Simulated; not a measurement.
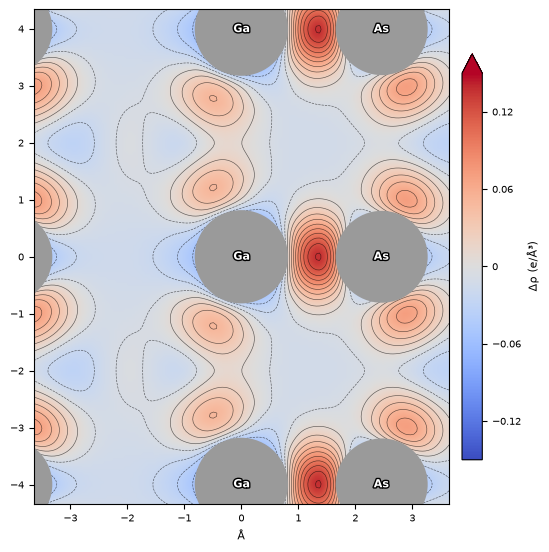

Figure 1: GaAs. Deformation density (self-consistent density less superposed neutral spherical atoms): a map on the (11̄0) plane of the conventional cell, with grey discs over the atomic cores. Cores are masked to 0.8 Å (Ga) and 0.8 Å (As).

Space group P6_3mc; the calculation finds a residual pressure of about 3 GPa at this fixed cell. This isn't the usual form at ambient conditions. The cell comes from a database of computed structures, not from a measurement.

Computed with DFT PBE, scalar-relativistic, plane waves, PAW.

Core electrons are frozen (PAW), so the fields are smoothed inside the atomic spheres.

**Describe the bonding charge.**

As–Ga (2.45 Å): Δρ is +0.13 e/Å³ at the midpoint, with a peak of 0.14 e/Å³ 1.1 Å from As: covalent bond charge. Over the whole cell, outside the masked cores, the largest gain, 0.14 e/Å³, lies 1.1 Å from an arsenic nucleus and 1.4 Å from a gallium one, and the largest loss lies at the edge of the masked core of Ga. The rearranged charge, half the integral of |Δρ|, is about 0.24 e an atom. Bader charges: Ga +0.69 and As −0.69 e.

The run behind this (4 atoms in its input) took 61 s of wall time on one thread of Arm Neoverse V1. Command: `dft run input.yaml --threads 1 --pin off --max-ram 2560MiB --backend cpu --events-out ev --progress --plain --runs-dir out`. The host was shared with other jobs. The program was a development build.
